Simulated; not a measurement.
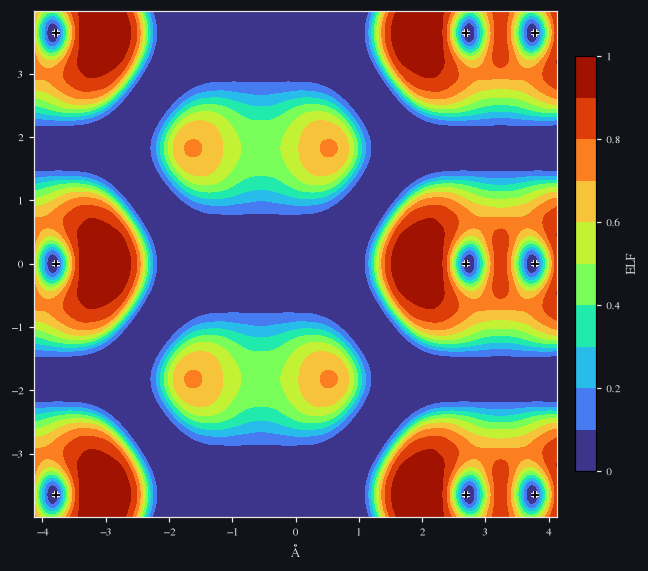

The electron localisation function on a plane through atoms (crosses mark nuclei in the plane).

Method: DFT, PBE, plane waves, PAW.

Candidates:
A. N, a = 3.65 Å, b = 3.65 Å, c = 7.57 Å, α = 90.00°, β = 90.00°, γ = 120.00°. Space group P6₃/mmc; a cell that goes back to a database of computed crystals (as listed there, or changed since), not necessarily the ambient phase; started from the database structure prototype, which need not be the ambient phase; changed on purpose from its base cell (epitaxial xy strain +1.9%); not relaxed (largest force 1.2 eV/Å); computed pressure about 2 GPa in this cell.
B. AlP, a = 5.48 Å, b = 5.48 Å, c = 5.48 Å, α = 90.00°, β = 90.00°, γ = 90.00°. Space group F-43m; started from the zincblende prototype, which need not be the ambient phase.

Q: Which candidate gave the map?

A: Candidate A: N on the (11̄0) plane of the conventional cell, which holds N. N–N (1.09 Å): the ELF peaks at about 0.85 between the atoms (inside overlapping PAW spheres, so only a guide) (a multiple bond).

Timing: of two timed runs behind this (PBE single point; inputs of 2 to 4 atoms), the shorter took 1 s of wall time and the longer 2.5 s, on 4 threads of Intel Xeon at 2.7 GHz. The hosts were shared with other jobs. The program was a development build.
